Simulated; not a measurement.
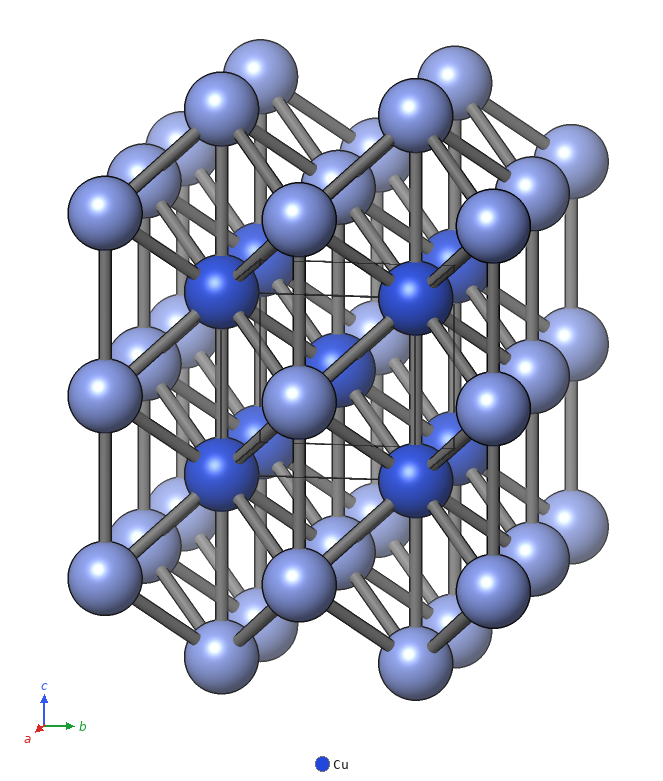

View slightly off an axis, drawn as a ball-and-stick model. The edges of the conventional unit cell are marked. Atoms of adjacent cells appear where they bond to atoms in the box, in fainter colours.

Cu, space group I4/mmm (No. 139), a = 2.951 Å, b = 2.951 Å, c = 2.759 Å, α = 90.00°, β = 90.00°, γ = 90.00°. Starting structure: a structure listed in the Materials Project. Earlier steps of the study may have refined or changed the cell and positions. The program was used for an electronic-structure calculation on it.

This one geometry was computed with an electronic-structure code (DFT, plane waves, PAW) at three levels of theory: PBE, PBEsol and r2SCAN.

Question: Which level gives the highest pressure at this volume, and what does that say about its equilibrium volume?

Answer: Highest: PBE (0.0 GPa), which points to the largest equilibrium volume. Lowest, with the smallest volume: PBEsol (-8.0 GPa). Levels within 0.5 GPa of each other can't be told apart.

Question: How does the band gap change with the level of theory?

Answer: All levels give a metal.

Question: Collect the results in a table.

Answer:
| level | cutoff (eV) | k-mesh of the run's cell | gap (eV) | pressure (GPa) |
| --- | --- | --- | --- | --- |
| PBE | 420 | 20×20×20 | metal | 0.0 |
| PBEsol | 420 | 20×20×20 | metal | -8.0 |
| r2SCAN | 500 | 20×20×20 | metal | -6.5 |

Gaps are taken on the k-mesh, the band path or extra points of each run.

Wall-clock times: PBEsol single point, 35 s; PBE single point, 35 s; r2SCAN single point, 48 s. They ran on one thread of Intel Xeon Platinum 8259CL (Skylake/Cascade Lake). Launch command: `dft run input.yaml --threads 1 --pin off --max-ram 2560MiB --backend cpu --events-out ev --progress --plain --runs-dir out`. This isn't a like-for-like benchmark. The hosts were shared with other jobs. The program was a development build.
